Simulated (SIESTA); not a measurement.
## Energy of Si along an even scaling of the cell

System: Si (2 atoms in the cell).
Method: Kohn-Sham DFT of a periodic cell, PBE, PseudoDojo 0.4 standard, converted to PSML, no spin polarisation (SIESTA 5.4.2).

The 7 runs differ only in the geometry, by an even scaling of the cell at fixed fractional positions. The structure derives from a Materials Project entry.

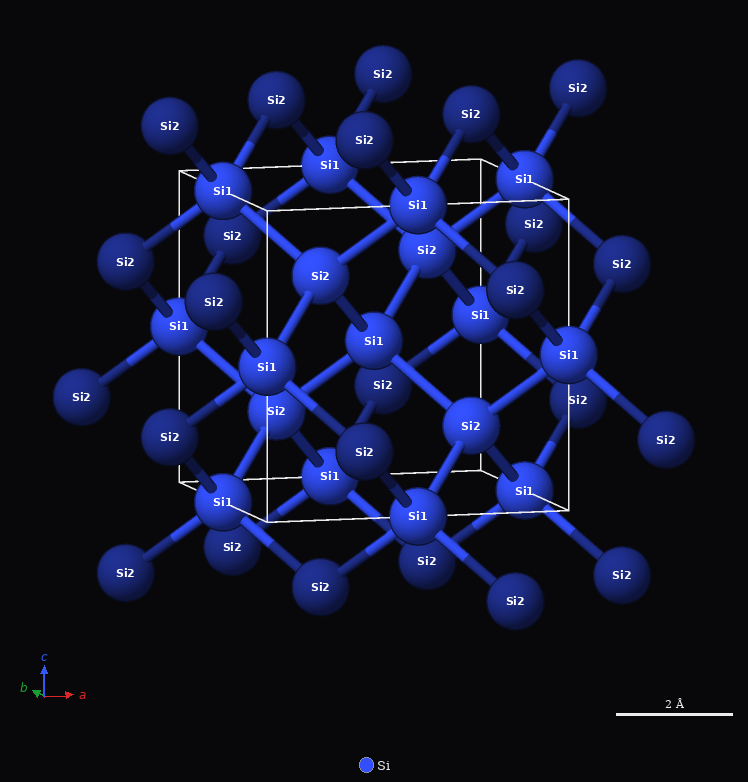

Figure 1. The structure of run 4 (ball-and-stick view of the cell 4 times as large as that of the calculation, set on its symmetry axes, seen slightly off an axis; neighbours outside the cell are drawn fainter; atoms are numbered from 1 in the order of the input). An atom can appear more than once, as a periodic image.

### Input of run 4
```
SystemName                      Si
SystemLabel                     Si
NumberOfSpecies                 1
NumberOfAtoms                   2
%block ChemicalSpeciesLabel
  1  14 Si
%endblock ChemicalSpeciesLabel

LatticeConstant                 1.0 Ang
%block LatticeVectors
     0.0000000000     2.7218511865     2.7218511865
     2.7218511865     0.0000000000     2.7218511865
     2.7218511865     2.7218511865     0.0000000000
%endblock LatticeVectors
AtomicCoordinatesFormat         Ang
%block AtomicCoordinatesAndAtomicSpecies
     2.7218511865     2.7218511865     2.7218511865  1
     4.0827767798     4.0827767798     4.0827767798  1
%endblock AtomicCoordinatesAndAtomicSpecies

%block kgrid.MonkhorstPack
    8   0   0  0.0
    0   8   0  0.0
    0   0   8  0.0
%endblock kgrid.MonkhorstPack
XC.Functional                   GGA
XC.Authors                      PBE
PAO.BasisSize                   DZP
PAO.EnergyShift                 0.003 Ry
Mesh.Cutoff                     500 Ry
OccupationFunction              FD
ElectronicTemperature           0.05 eV
MaxSCFIterations                120
SCF.MustConverge                false
SCF.Mixer.Method                Pulay
SCF.Mixer.Weight                0.25
SCF.Mixer.History               8
SCF.DM.Tolerance                5.0e-05
SCF.H.Tolerance                 1.0e-03 eV
WriteForces                     true
Charge.Mulliken                 end
Charge.Hirshfeld                end
Charge.Voronoi                  end
SaveRho                         true
SaveElectrostaticPotential      true
```

Command:
```bash
siesta < Si.fdf > Si.out 2>&1
```

Lattice vectors (Å) and fractional positions of run 4:
```
   0.000000    2.721851    2.721851
   2.721851    0.000000    2.721851
   2.721851    2.721851    0.000000
Si  0.500000  0.500000  0.500000
Si  0.750000  0.750000  0.750000
```

Run 3 has the same physical settings and fractional positions; its lattice vectors (Å) are:
```
   0.000000    2.703583    2.703583
   2.703583    0.000000    2.703583
   2.703583    2.703583    0.000000
```

### Results, with one run withheld

```csv
run,volume per atom (Å³),"free energy per atom, from the lowest run given (meV)",pressure (GPa),gap on the mesh (eV)
1,18.955,48.24,9.43,0.52
2,19.358,27.82,6.87,0.56
3,19.761,?,?,?
4,20.165,4.22,2.62,0.62
5,20.568,0.00,0.78,0.65
6,20.971,0.19,−0.90,0.68
7,21.375,4.46,−2.44,0.71
```

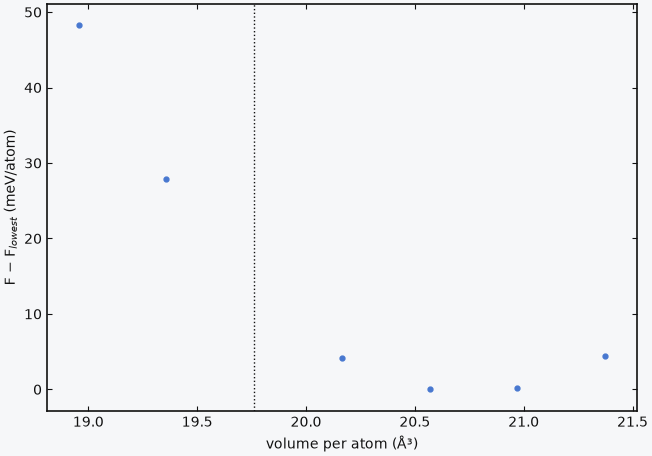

Figure 2. Free energy per atom of the runs given; the dotted line marks run 3.

Estimate the energy of run 3 from the others.

A cubic polynomial in V^(−2/3) (the Birch–Murnaghan form), fitted to the 6 runs given, misses them by at most 0.01 meV per atom. With x = V^(−2/3) − 0.13482 Å⁻², it reads F = 3.6488 + 3429.8 x + 7.1967e+05 x² − 1.9184e+05 x³ (meV per atom). At run 3 it gives 13.34 meV per atom, and the run itself gives 13.35. The slope of the fit gives a pressure −dF/dV of 4.66 GPa there, and the run prints 4.68 GPa. The fit has its minimum at 20.748 Å³ per atom, where V d²F/dV² gives 86.8 GPa: the bulk modulus at this level, since symmetry fixes the shape and the positions. The gap on the mesh goes, without turning, from 0.52 eV in run 1 to 0.71 eV in run 7; run 3 has 0.59 eV. These are gaps of this functional on this mesh, which can miss the band edges; they aren't the measured gap.

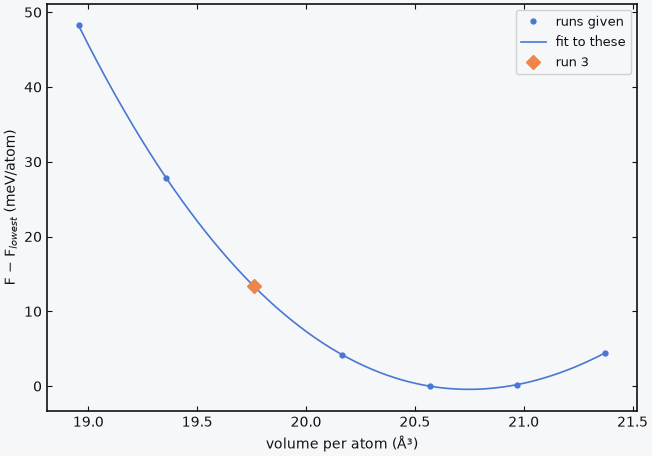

Figure 3. The fit and the withheld run.

### Some lines of the output (run 3)
```
[...]
outcell: Cell volume (Ang**3)        :     39.5229
stepf: Fermi-Dirac step function
siesta: Etot    =      -230.011393
siesta: FreeEng =      -230.011400
        iscf     Eharris(eV)        E_KS(eV)     FreeEng(eV)     dDmax    Ef(eV) dHmax(eV)
siesta: E_KS(eV) =             -230.0270
siesta: E_KS - E_eggbox =      -230.0270
siesta: Etot    =      -230.027010
siesta: FreeEng =      -230.027046
siesta:         Fermi =      -5.124542
siesta: Cell volume =         39.522936 Ang**3
    Orbital volume contribution        =           2.291981 eV
```

Notes: Points of doubt noted for this run: mulliken charges mean little with such far-reaching orbitals. With a small basis of atomic orbitals these values can differ much from converged plane-wave results.

Time and hardware: 7 timed runs behind this (PBE single point; inputs of 2 atoms) took 81 to 96 s of wall time each (median 87 s), on one thread of Intel Xeon at 2.5 GHz (Skylake/Cascade Lake). The hosts were shared, so the times are rough.
